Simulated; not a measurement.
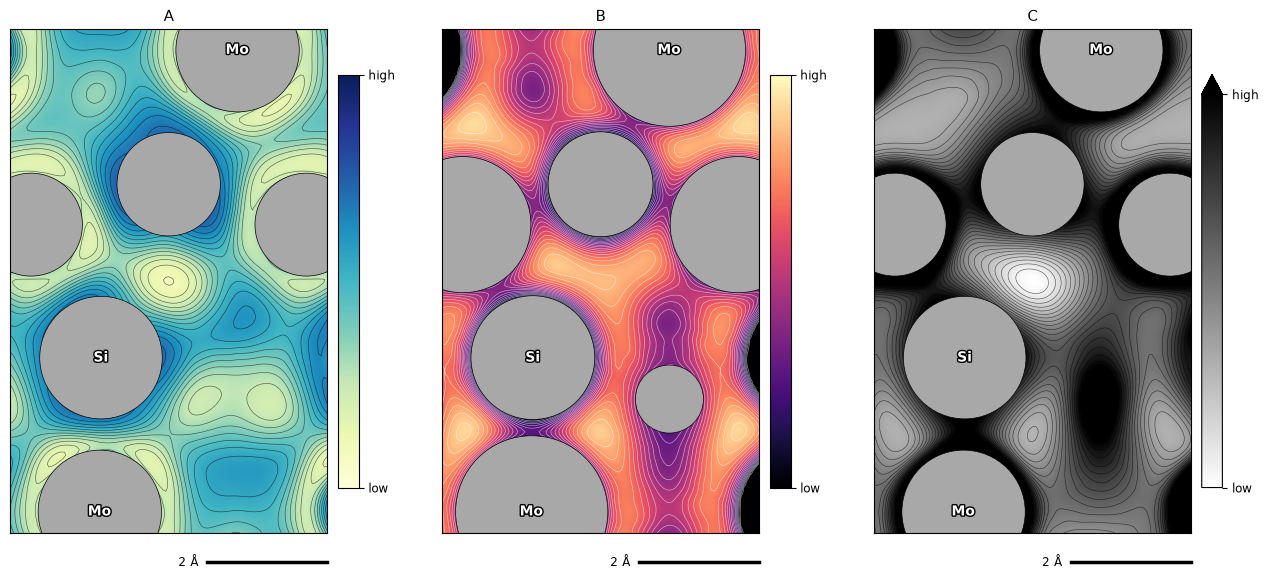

Si₂Mo: 3 fields on the (101) plane of the conventional cell, with unlabelled colour scales. Grey discs cover the atomic cores.

Space group P6₂22; a cell that goes back to a database of computed crystals (as listed there, or changed since), not necessarily the ambient phase.

Method: Kohn-Sham DFT of a periodic cell, r2SCAN, built-in PAW.

```
CELL_PARAMETERS angstrom
4.58547 0.00000 0.00000
-2.29274 3.97113 0.00000
0.00000 0.00000 6.57976
ATOMIC_POSITIONS crystal
Mo 0.50000 0.50000 0.83333
Mo 0.00000 0.50000 0.16667
Mo 0.50000 0.00000 0.50000
Si 0.16387 0.32775 0.50000
Si 0.67225 0.83613 0.16667
Si 0.83613 0.16387 0.83333
Si 0.83613 0.67225 0.50000
Si 0.32775 0.16387 0.16667
Si 0.16387 0.83613 0.83333
```

> Match the panels to the quantities (electron localisation function, electrostatic potential energy of an electron and valence pseudo-density).

Panel A: electron localisation function. Panel B: electrostatic potential energy of an electron (low next to the atoms, rising into the space between them). Panel C: valence pseudo-density. From the grid: Si–Mo (2.57 Å): the density is about 0.43 e/Å³ at the midpoint; the ELF peaks at about 0.70 in the valence shell of Si, 0.9 Å from its nucleus, and is about 0.40 at the midpoint.

The r2SCAN band structure behind this (9 atoms in its input) took 37 s of wall time on 4 threads of Intel Xeon at 2.5 GHz (Skylake/Cascade Lake), with a peak memory of 0.98 GiB. The command was `dft run input.yaml --threads 4 --pin off --max-ram 11264MiB --backend cpu --events-out ev --progress --plain --runs-dir out`. The host was shared, so the time is rough. The program was a development build.
